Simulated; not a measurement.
# Geometry relaxation of ZrO2 (part 2 of 2)

The same run, continued: ZrO2 (P4₂/nmc, 6 atoms in the cell); DFT r2SCAN, scalar-relativistic, plane waves, PAW, no spin polarisation; cutoff 500 eV, 6×6×6 k-mesh, Gaussian smearing of 0.02 eV. The structure derives from a Materials Project entry. It belongs to a series of runs on one base structure; here: relaxed at 12 GPa.

Geometry of the input (Å; fractional positions):
```
3.5376  0.0000  0.0000
0.0000  3.5376  0.0000
0.0000  0.0000  5.1099
Zr 0.0000  0.0000  0.0000
Zr 0.5000  0.5000  0.5000
O  0.0000  0.5000  0.2985
O  0.0000  0.5000  0.7985
O  0.5000  0.0000  0.7015
O  0.5000  0.0000  0.2015
```

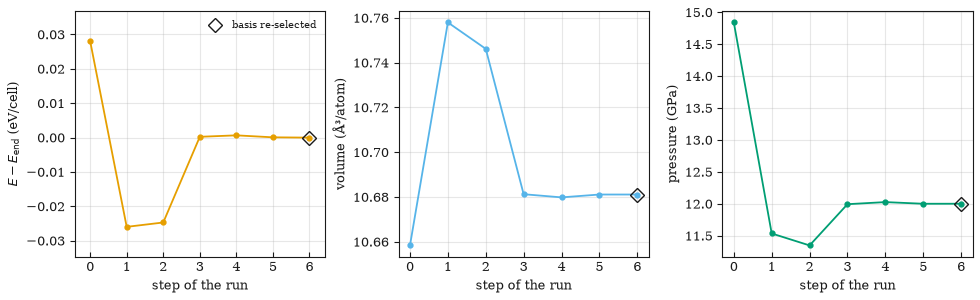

Progress of the relaxation, step by step (the first geometry is step 0 here and step 1 in the log).

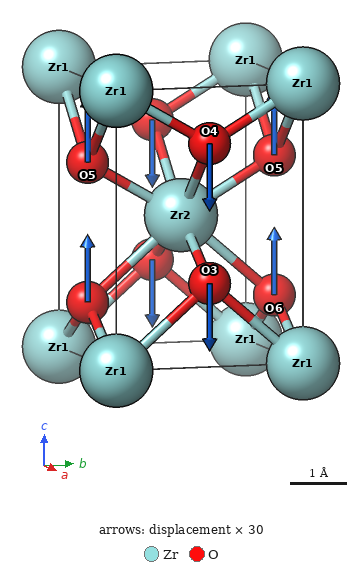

The starting structure with the displacements (without the part carried along by the change of the cell) as blue arrows, magnified 30 times (ball-and-stick view of the cell of the calculation, seen slightly off an axis). The largest moves relative to the cell, 0.042 Å, are those of O3, O4, O5 and O6. Zr stays in place. Cell: a = b 3.538 → 3.549 Å (+0.3 %), c 5.110 → 5.089 Å (−0.4 %). Volume +0.2 %. Distances before and after: Zr1–O3 2.336 → 2.309 Å, Zr1–O4 2.047 → 2.071 Å. The space group stays P4_2/nmc (No. 137). After 5 geometry steps the energy has fallen by 28.0 meV per cell of the calculation. Largest force component: 0.2 eV/Å at the start, under 0.0001 eV/Å at the end. The pressure goes from 14.84 to 12.00 GPa. A last SCF at the same geometry on a re-selected plane-wave basis shifts the energy by −0.1 meV per cell of the calculation. (Atoms are counted from 1 in the order of the input.)

```
basis re-selected at this cell: Δ(F+E_penalty+E_count) = -8.708e-5 eV, ΔP = +0.000 GPa vs the last step (what re-selecting the basis moved, of the pressure what is left beyond the Pulay correction that the steps carried, after the strain that the cell walked since its last selection, with what the two solves' SCF thresholds leave and, on support functions, any second-order correction that the steps lacked; it is no measure of the basis error at this ecutwfc). This SCF's stress stands 2.35e-3 GPa from its target on what of the cell is left free (relax.cell.stress_tol is 8.00e-2 GPa) and its largest allowed force component is 7.17e-5 eV/Å (relax.f_tol is 8.00e-3 eV/Å): within both
SCF converged after 4 iterations
Free energy (F): -10676.164937 eV
Harris-Foulkes:  -10676.164937 eV  (|F-HF|=7.64e-11)
Internal energy: -10676.164937 eV  (E = F + TS)
E sigma→0 (E₀):  -10676.164937 eV
Fermi energy:    14.061047 eV
--- Per-component energies (eV) ---
  E_band       = -141.111663
  E_kinetic    = 1386.958118
  E_local      = -2253.352226  (includes V_loc(G=0)·N_el)
  E_nonlocal   = 339.456110
  E_hartree    = 748.180789
  E_xc         = -613.323932
  E_vxc        = -855.593848  (∫ρ·V_xc dr)
  E_paw        = -6580.034583  (= ΣΔE_a)
  E_vpaw       = -306.655697  (= ΣTr[D̂ρ^β])
  E_aug_tail   = 0.004359  (compensation charges beyond the density's cutoff)
  E_vtau       = 51.709833  (kinetic-family band-sum trace: ∫τ·v_τ [+ j·A + Jᵃ·Aᵃ] dr)
  E_ewald      = -3703.596325
  E_core_change = -0.457247  (= ΣΔE_core)
  E_smearing   = -0.000000  (= −TS)
  E_closure    = -0.000000  (closes the sum)
  Σ components = -10676.164937   (vs F -10676.164937, Δ=0.00e0)
--- Forces (eV/Å), atoms counted from 1 ---
  atom   1  Zr     0.00000000     0.00000000     0.00000000
  atom   2  Zr     0.00000000     0.00000000    -0.00000000
  atom   3  O      0.00000000     0.00000000    -0.00007171
  atom   4  O      0.00000000     0.00000000    -0.00007171
  atom   5  O      0.00000000     0.00000000     0.00007171
  atom   6  O      0.00000000     0.00000000     0.00007171
  max |Σ_I F_I| component: 6.94e-18 eV/Å
--- Stress (GPa, compression-positive) ---
       12.001512       0.000000       0.000000
        0.000000      12.001512       0.000000
        0.000000       0.000000      12.002354
  P = ⅓ Tr σ = 12.0018 GPa (120.018 kbar)
--- Band table (eV; the first three rows and the last of 40) ---
  k-point 0: bands = ["-37.0180", "-36.9438", "-15.0701", "-14.3468", "-14.3468", "-14.1817", "-14.1549", "-14.1549", "-7.0726", "-5.7864", "-4.8411", "-4.6608", "6.3489", "6.7263", "6.8388", "6.8388", "9.0931", "9.0931", "10.4628", "10.4628", "11.3749", "11.5916", "11.5916", "11.5989", "16.3683", "16.8719", "17.2697", "17.7445", "19.1906", "19.6622"]
  k-point 1: bands = ["-37.0130", "-36.9488", "-15.0196", "-14.3342", "-14.3342", "-14.2529", "-14.1678", "-14.1678", "-6.9270", "-5.7202", "-5.0096", "-4.7405", "6.6060", "6.9261", "6.9261", "7.0059", "8.7567", "8.7567", "10.7444", "10.7444", "10.8319", "11.2032", "11.6169", "11.6169", "16.4458", "16.9863", "17.3578", "17.6330", "19.5827", "20.0273"]
  k-point 2: bands = ["-36.9995", "-36.9624", "-14.8764", "-14.4368", "-14.2996", "-14.2996", "-14.2033", "-14.2033", "-6.5318", "-5.5331", "-5.4376", "-4.9664", "7.1845", "7.1845", "7.3324", "7.7847", "8.1644", "8.1644", "9.6733", "10.1612", "11.1459", "11.1459", "11.6658", "11.6658", "16.6660", "17.2600", "17.3463", "17.5102", "20.4173", "20.8292"]
  k-point 39: bands = ["-36.9377", "-36.9377", "-14.8012", "-14.8012", "-14.8012", "-14.8012", "-14.3601", "-14.3601", "-5.1299", "-5.1299", "-5.1299", "-5.1299", "7.2632", "7.2632", "7.5445", "7.5445", "9.7928", "9.7928", "9.7928", "9.7928", "10.3998", "10.3998", "11.7537", "11.7537", "17.6220", "17.6220", "17.8640", "17.8640", "19.2319", "19.2319"]
--- Relaxed structure (6 steps of the walk, 6 accepted, 1 SCFs on fresh bases) ---
  F+E_penalty+E_count = -10676.16493723 eV   max|allowed force component| = 7.171e-5 eV/Å   (the final SCF, on the basis selected at the relaxed cell)
  cell:  # Å, volume = 64.0868 Å³
    - [3.5486721170790156, -2.1296925142734542e-35, 0.0]
    - [-2.1296925142734542e-35, 3.5486721170790156, 0.0]
    - [0.0, 0.0, 5.089048943115455]
  atoms:
    - { symbol: Zr, position: [2.5525471879860208e-36, 2.7911670495917435e-37, 2.82674715249916e-35] }
    - { symbol: Zr, position: [0.5, 0.5, 0.49999999999999994] }
    - { symbol: O, position: [-9.55102474782174e-37, 0.5, 0.29024267000687465] }
    - { symbol: O, position: [-6.394347727450134e-37, 0.5, 0.7902426700068746] }
    - { symbol: O, position: [0.5, 2.791167049591746e-37, 0.7097573299931252] }
    - { symbol: O, position: [0.5, 6.645635832361313e-38, 0.20975732999312527] }
```

**Trajectory as extended XYZ (Å, eV, eV/Å), 7 frames, from step=1 to step=7**
```
6
Lattice="3.5376 0.0000 0.0000 0.0000 3.5376 0.0000 0.0000 0.0000 5.1099" Properties=species:S:1:pos:R:3:forces:R:3 step=1 energy=-10676.13683 pressure_GPa=14.84
Zr    0.0000    0.0000    0.0000    0.0000   0.0000   0.0000
Zr    1.7688    1.7688    2.5550    0.0000   0.0000   0.0000
O     0.0000    1.7688    1.5252    0.0000   0.0000  -0.2000
O     0.0000    1.7688    4.0801    0.0000   0.0000  -0.2000
O     1.7688    0.0000    3.5848    0.0000   0.0000   0.2000
O     1.7688    0.0000    1.0298    0.0000   0.0000   0.2000
6
Lattice="3.5529 0.0000 0.0000 0.0000 3.5529 0.0000 0.0000 0.0000 5.1136" Properties=species:S:1:pos:R:3:forces:R:3 step=2 energy=-10676.19089 pressure_GPa=11.54
Zr    0.0000    0.0000    0.0000    0.0000   0.0000   0.0000
Zr    1.7764    1.7764    2.5568    0.0000   0.0000   0.0000
O     0.0000    1.7764    1.5183    0.0000   0.0000  -0.1155
O     0.0000    1.7764    4.0751    0.0000   0.0000  -0.1155
O     1.7764    0.0000    3.5953    0.0000   0.0000   0.1155
O     1.7764    0.0000    1.0385    0.0000   0.0000   0.1155
6
Lattice="3.5504 0.0000 0.0000 0.0000 3.5504 0.0000 0.0000 0.0000 5.1151" Properties=species:S:1:pos:R:3:forces:R:3 step=3 energy=-10676.18962 pressure_GPa=11.35
Zr    0.0000    0.0000    0.0000    0.0000   0.0000   0.0000
Zr    1.7752    1.7752    2.5576    0.0000   0.0000   0.0000
O     0.0000    1.7752    1.5082    0.0000   0.0000  -0.0635
O     0.0000    1.7752    4.0657    0.0000   0.0000  -0.0635
O     1.7752    0.0000    3.6070    0.0000   0.0000   0.0635
O     1.7752    0.0000    1.0494    0.0000   0.0000   0.0635
6
Lattice="3.5509 0.0000 0.0000 0.0000 3.5509 0.0000 0.0000 0.0000 5.0826" Properties=species:S:1:pos:R:3:forces:R:3 step=4 energy=-10676.16470 pressure_GPa=11.99
Zr    0.0000    0.0000    0.0000    0.0000   0.0000   0.0000
Zr    1.7755    1.7755    2.5413    0.0000   0.0000   0.0000
O     0.0000    1.7755    1.4757    0.0000   0.0000  -0.0079
O     0.0000    1.7755    4.0170    0.0000   0.0000  -0.0079
O     1.7755    0.0000    3.6069    0.0000   0.0000   0.0079
O     1.7755    0.0000    1.0656    0.0000   0.0000   0.0079
6
Lattice="3.5481 0.0000 0.0000 0.0000 3.5481 0.0000 0.0000 0.0000 5.0901" Properties=species:S:1:pos:R:3:forces:R:3 step=5 energy=-10676.16427 pressure_GPa=12.03
Zr    0.0000    0.0000    0.0000    0.0000   0.0000   0.0000
Zr    1.7740    1.7740    2.5451    0.0000   0.0000   0.0000
O     0.0000    1.7740    1.4771    0.0000   0.0000   0.0019
O     0.0000    1.7740    4.0221    0.0000   0.0000   0.0019
O     1.7740    0.0000    3.6131    0.0000   0.0000  -0.0019
O     1.7740    0.0000    1.0680    0.0000   0.0000  -0.0019
6
Lattice="3.5487 0.0000 0.0000 0.0000 3.5487 0.0000 0.0000 0.0000 5.0890" Properties=species:S:1:pos:R:3:forces:R:3 step=6 energy=-10676.16485 pressure_GPa=12.00
Zr    0.0000    0.0000    0.0000    0.0000   0.0000   0.0000
Zr    1.7743    1.7743    2.5445    0.0000   0.0000   0.0000
O     0.0000    1.7743    1.4771    0.0000   0.0000  -0.0001
O     0.0000    1.7743    4.0216    0.0000   0.0000  -0.0001
O     1.7743    0.0000    3.6120    0.0000   0.0000   0.0001
O     1.7743    0.0000    1.0675    0.0000   0.0000   0.0001
6
Lattice="3.5487 0.0000 0.0000 0.0000 3.5487 0.0000 0.0000 0.0000 5.0890" Properties=species:S:1:pos:R:3:forces:R:3 step=7 energy=-10676.16494 pressure_GPa=12.00
Zr    0.0000    0.0000    0.0000    0.0000   0.0000   0.0000
Zr    1.7743    1.7743    2.5445    0.0000   0.0000   0.0000
O     0.0000    1.7743    1.4771    0.0000   0.0000  -0.0001
O     0.0000    1.7743    4.0216    0.0000   0.0000  -0.0001
O     1.7743    0.0000    3.6120    0.0000   0.0000   0.0001
O     1.7743    0.0000    1.0675    0.0000   0.0000   0.0001
```

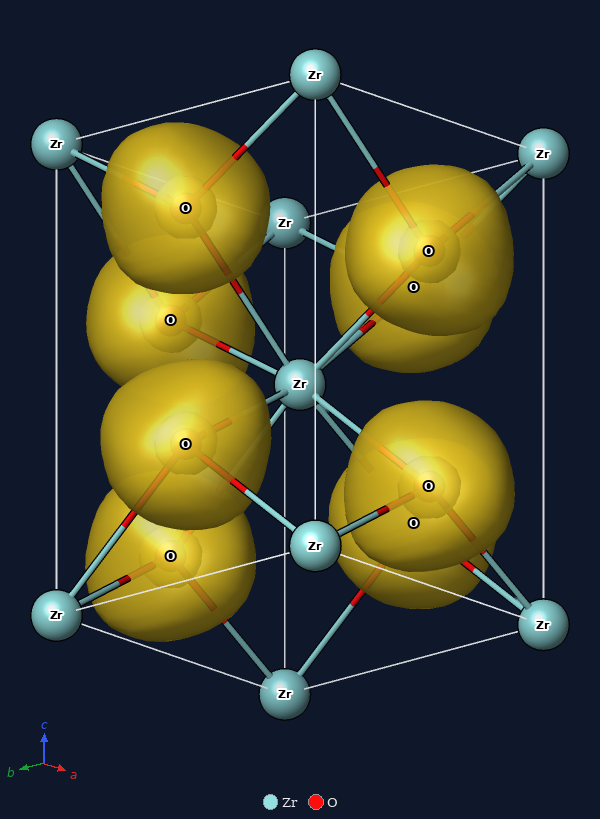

Isosurface of the ELF at 0.65 (yellow), seen at an oblique angle. Core shells and regions of very low density are left out. Sticks mark near contacts. The outline is the cell set on symmetry axes. Values along some short contacts: Zr–O (2.07 Å): the ELF peaks at about 0.85 in the valence shell of O, 0.6 Å from its nucleus, and drops to about 0.25 between the two atoms. Zr–O (2.31 Å): the ELF peaks at about 0.85 in the valence shell of O, 0.6 Å from its nucleus, and drops to about 0.10 between the two atoms. In a PAW calculation such maps are meaningful between the atoms, not at the nuclei.

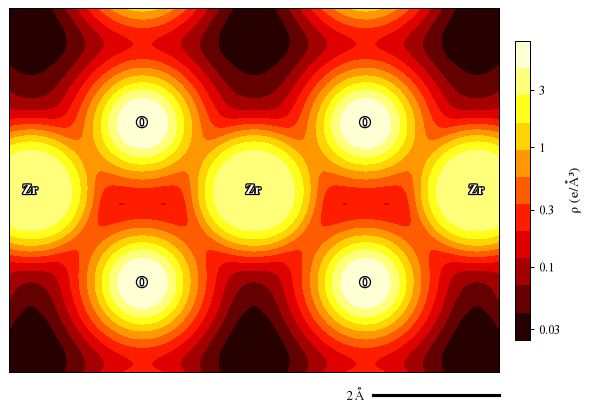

Valence electron density on the (100) plane of the conventional cell. The section cuts through Zr and O sites. Zr–O (2.07 Å): ρ at the midpoint is about 0.73 e/Å³. Zr–O (2.31 Å): ρ is about 0.39 e/Å³ halfway. Away from the nuclei the density in this plane falls to 0.02 e/Å³ at its lowest.

Cost: the run behind this (6 atoms in its input) took 84 s of wall time on one thread of Arm Neoverse V1, with a peak memory of 0.51 GiB. Command: `dft run input.yaml --threads 1 --pin off --max-ram 2560MiB --backend cpu --events-out ev --progress --plain --runs-dir out`. The host was shared, so the time is rough. The program was a development build.
